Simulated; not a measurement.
# Single-point calculation of Ge (part 2 of 2)

The same run, continued: Ge (slab, 16 atoms in the cell); DFT PBE+D3(BJ), scalar-relativistic, plane waves, PAW, no spin polarisation; cutoff 420 eV, 3×4×1 k-mesh, Gaussian smearing of 0.1 eV. The structure derives from an entry of the Crystallography Open Database. It belongs to a series of runs on one base structure; here: the slab at its places in the relaxed adsorbed structure.

**Output, continued**
```
  k-point 2: bands = ["-25.4192", "-25.4109", "-25.3974", "-25.3963", "-25.3909", "-25.3839", "-25.3808", "-25.3735", "-25.3700", "-25.3681", "-25.3532", "-25.3454", "-25.3364", "-25.3232", "-25.3189", "-25.3138", "-25.3045", "-25.3015", "-25.3001", "-25.2962", "-25.2916", "-25.2881", "-25.2843", "-25.2837", "-25.2695", "-25.2665", "-25.2640", "-25.2487", "-25.2448", "-25.2425", "-25.2382", "-25.2190", "-25.2083", "-25.2018", "-25.1923", "-25.1874", "-25.1839", "-25.1814", "-25.1740", "-25.1716", "-25.1693", "-25.1422", "-25.1392", "-25.1345", "-25.1134", "-25.1127", "-25.1037", "-25.1033", "-25.1007", "-25.0929", "-25.0739", "-25.0540", "-25.0454", "-25.0283", "-24.9977", "-24.9888", "-24.9851", "-24.9796", "-24.9640", "-24.9540", "-24.9477", "-24.9381", "-24.9016", "-24.8924", "-24.8824", "-24.8811", "-24.8614", "-24.8197", "-24.8114", "-24.7969", "-24.7635", "-24.7585", "-24.7472", "-24.7445", "-24.7436", "-24.7364", "-24.7345", "-24.7290", "-24.7218", "-24.7147", "-11.8235", "-11.7050", "-11.0084", "-10.8873", "-10.7063", "-10.5571", "-9.5179", "-9.4930", "-8.3699", "-8.2197", "-8.0281", "-7.7551", "-7.2692", "-6.8944", "-5.7606", "-5.2677", "-3.8971", "-3.8930", "-3.8406", "-3.4364", "-2.7049", "-2.5228", "-2.3085", "-2.2745", "-2.2521", "-2.1784", "-1.7826", "-1.7272", "-1.7125", "-1.6141", "-1.4616", "-1.2320", "-0.8700", "-0.6660", "-0.2491", "0.1346", "0.9025", "0.9780", "1.4035", "1.4406", "1.7068", "2.0755", "2.4618", "2.5306", "2.7501", "3.1124", "3.2820", "3.4073", "3.4362", "3.5528", "3.7640", "3.8265", "3.9849", "4.0514", "4.0780"]
  k-point 6: bands = ["-25.4188", "-25.4115", "-25.4017", "-25.3995", "-25.3942", "-25.3906", "-25.3786", "-25.3751", "-25.3668", "-25.3611", "-25.3511", "-25.3441", "-25.3387", "-25.3300", "-25.3212", "-25.3152", "-25.3032", "-25.2984", "-25.2953", "-25.2897", "-25.2858", "-25.2845", "-25.2805", "-25.2779", "-25.2729", "-25.2599", "-25.2566", "-25.2521", "-25.2431", "-25.2400", "-25.2361", "-25.2279", "-25.2108", "-25.2052", "-25.2010", "-25.1944", "-25.1898", "-25.1834", "-25.1789", "-25.1653", "-25.1632", "-25.1592", "-25.1417", "-25.1359", "-25.1142", "-25.1099", "-25.1040", "-25.0972", "-25.0920", "-25.0903", "-25.0748", "-25.0667", "-25.0348", "-25.0278", "-24.9917", "-24.9890", "-24.9831", "-24.9768", "-24.9697", "-24.9667", "-24.9275", "-24.9246", "-24.9122", "-24.8895", "-24.8861", "-24.8796", "-24.8709", "-24.8473", "-24.7937", "-24.7901", "-24.7617", "-24.7584", "-24.7499", "-24.7474", "-24.7433", "-24.7371", "-24.7342", "-24.7309", "-24.7175", "-24.7133", "-12.2468", "-11.6229", "-11.2249", "-10.5659", "-10.4547", "-10.2161", "-10.1949", "-9.5750", "-8.1494", "-8.0620", "-7.6628", "-7.5172", "-6.9537", "-6.1861", "-6.0640", "-4.6826", "-4.2834", "-4.1732", "-3.8043", "-3.7353", "-3.3132", "-3.1040", "-3.0026", "-2.7986", "-2.7508", "-2.4542", "-2.3720", "-2.1671", "-1.7328", "-1.5094", "-1.0187", "-0.7638", "-0.7542", "-0.4026", "0.0449", "0.2766", "1.1032", "1.5371", "1.7018", "1.9279", "1.9537", "2.1965", "2.2930", "2.4922", "2.6810", "2.8762", "3.1202", "3.2530", "3.5019", "3.5297", "3.7297", "3.9157", "4.0535", "4.1847", "4.2121"]
```

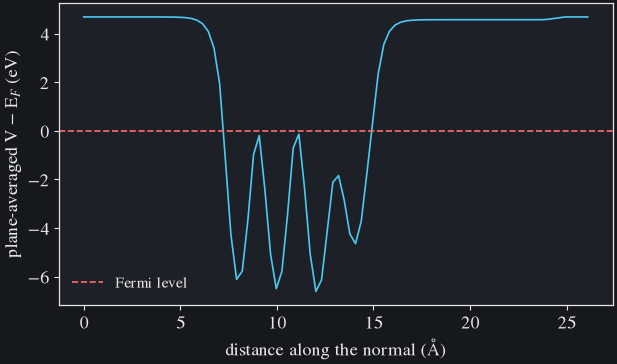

**Figure 1.** Plane average of the electrostatic potential energy of an electron across the cell, from the Fermi level. The vacuum level lies 4.58 eV above the Fermi level on the upper side and 4.69 eV on the lower.

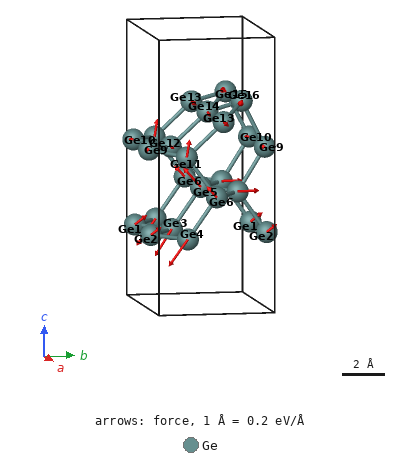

**Figure 2.** Forces on the atoms as red arrows (ball-and-stick view of the cell of the calculation, with the vacuum cut short, seen slightly off an axis; atoms are numbered from 1 in the order of the input). The largest act on Ge4 (0.32 eV/Å); Ge3 (0.31 eV/Å); Ge5 (0.26 eV/Å); Ge7 (0.22 eV/Å), among others. The geometry is not a stationary point of this energy.

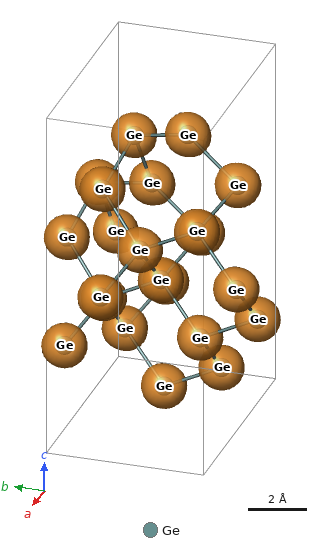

**Figure 3.** Isosurface of the valence pseudo-density at 0.8 e/Å³ (orange), seen at an oblique angle. Sticks mark near contacts. At this value the density breaks into separate islands; it holds about 70 % of the electrons treated as valence (semicore included). It is pinched off along the Ge–Ge (2.45 Å) and Ge–Ge (2.49 Å) contacts. On the grid the lowest density along these lines, outside the cores, is 0.49 e/Å³ (Ge–Ge, 2.45 Å) and 0.46 e/Å³ (Ge–Ge, 2.49 Å). The fields are those of the smooth PAW valence density.

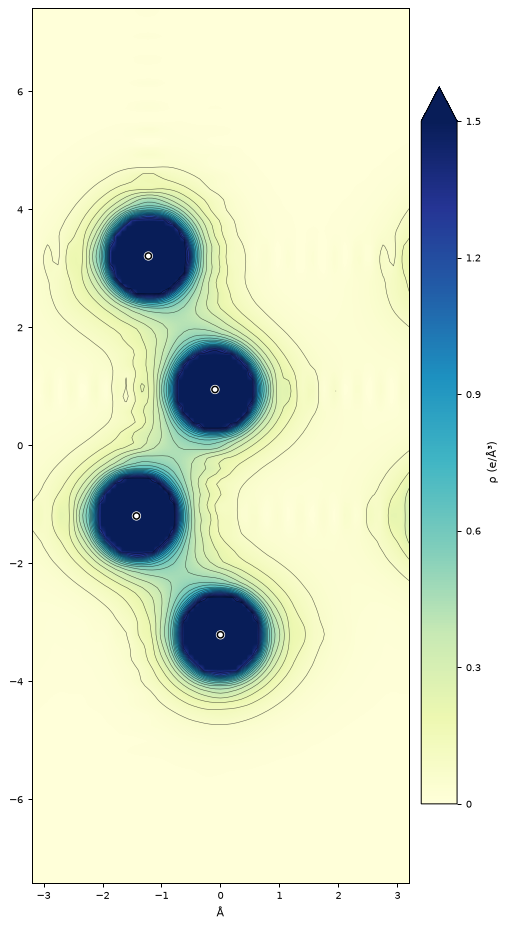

**Figure 4.** Valence electron density on the (100) plane of the calculation cell, a cut from vacuum to vacuum. Circles mark the nuclei in the plane (Ge). Atoms in the plane: Ge. Ge–Ge (2.47 Å): ρ is about 0.47 e/Å³ halfway. Ge–Ge (2.47 Å): ρ at the midpoint is about 0.47 e/Å³. The density dies away to nearly zero in the vacuum.

The run was set up as follows.

**Input**
```yaml
crystal:
  lattice:
    - [8.0601468051, 0.0, 0.0]
    - [0.0, 5.6993844632, 0.0]
    - [0.0, 0.0, 26.3814101038]
  atoms:
    - { symbol: Ge, position: [0.25, 0.0, 0.303243836] }
    - { symbol: Ge, position: [0.75, 0.0, 0.303243836] }
    - { symbol: Ge, position: [0.5, 0.25, 0.303243836] }
    - { symbol: Ge, position: [0.0, 0.25, 0.303243836] }
    - { symbol: Ge, position: [0.5, 0.5, 0.3796247684] }
    - { symbol: Ge, position: [0.0, 0.5, 0.3796247684] }
    - { symbol: Ge, position: [0.75, 0.75, 0.3796247684] }
    - { symbol: Ge, position: [0.25, 0.75, 0.3796247684] }
    - { symbol: Ge, position: [0.7498155219, -0.0162806395, 0.460894053] }
    - { symbol: Ge, position: [0.2502023371, -0.0131208281, 0.4604664793] }
    - { symbol: Ge, position: [-0.0006108793, 0.2404618846, 0.4547433625] }
    - { symbol: Ge, position: [0.5005737406, 0.2406485188, 0.4557502408] }
    - { symbol: Ge, position: [-0.0012646306, 0.5591591454, 0.5182624397] }
    - { symbol: Ge, position: [0.5007446503, 0.557411403, 0.51853711] }
    - { symbol: Ge, position: [0.2514532661, 0.783542818, 0.5451636353] }
    - { symbol: Ge, position: [0.7479019742, 0.7855143138, 0.5466738272] }
basis:
  ecutwfc: 420
kpoints:
  mp_grid: { grid: [3, 4, 1] }
hamiltonian:
  xc: pbe
  dispersion: d3bj
scf:
  occupations: { method: gaussian, width: 0.1 }
output:
  forces: true
  eigenvalues: true
  write_density: true
  volumetric_format: npy
efield:
  axis: 3
  dipole_correction: true
  ramp_width: 0.04
```

Launch command:
```bash
dft run input.yaml --threads 4 --pin off --max-ram 10240MiB --backend cpu --events-out ev --progress --plain --runs-dir out
```

**Key numbers**

| quantity | value |
| --- | --- |
| outcome | converged |
| electrons treated | 224 |
| free energy | −68716.9758 eV |
| work function, top face | 4.58 eV |
| work function, bottom face | 4.69 eV |
| Fermi energy | −0.781 eV |
| gap on the k-point mesh | none (metallic) |
| work function (upper face) | 4.58 eV |
| largest force (length of the vector) | 0.322 eV/Å |
| hardware | 4 threads of Intel Xeon (Granite Rapids), 192 GiB of memory available, shared host |
| wall time | 15 s (CPU time 58 s) |
| peak memory | 3.1 GiB |
